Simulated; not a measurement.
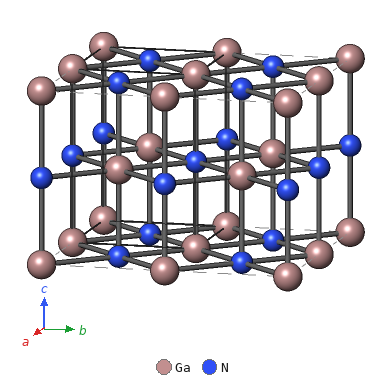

An orthographic ball-and-stick view of the structure, slightly off an axis. Shown are 2×2×1 repeats of the conventional unit cell, one of them outlined in solid lines.

GaN, space group Immm (No. 71), a = 2.96 Å, b = 3.08 Å, c = 4.27 Å, α = 90.00°, β = 90.00°, γ = 90.00°.

Level of theory and settings: DFT PBE, scalar-relativistic, plane waves, PAW, plane waves to 420 eV, k-points about 0.18 Å⁻¹ apart, Gaussian smearing of 0.05 eV, no spin polarisation.

Classify it as metallic or gapped, with the value.

Answer. A semiconductor at this level, with a gap of 0.19 eV on the k-mesh (the true edges may lie between mesh points, so the gap can be somewhat smaller).

Under what pressure is the structure?

Answer. The computed pressure is -0.2 GPa (stretched: it would shrink). The stress isn't hydrostatic: its largest component is 7.7 GPa in size.

The structure was taken from a structure listed in the Materials Project. The cell was then strained or its atoms displaced on purpose. A calculation with the program used it as input.

Run time: the PBE single point behind this (2 atoms in its input) took 6.8 s (wall time) on one thread (processor not recorded). The program was a development build.
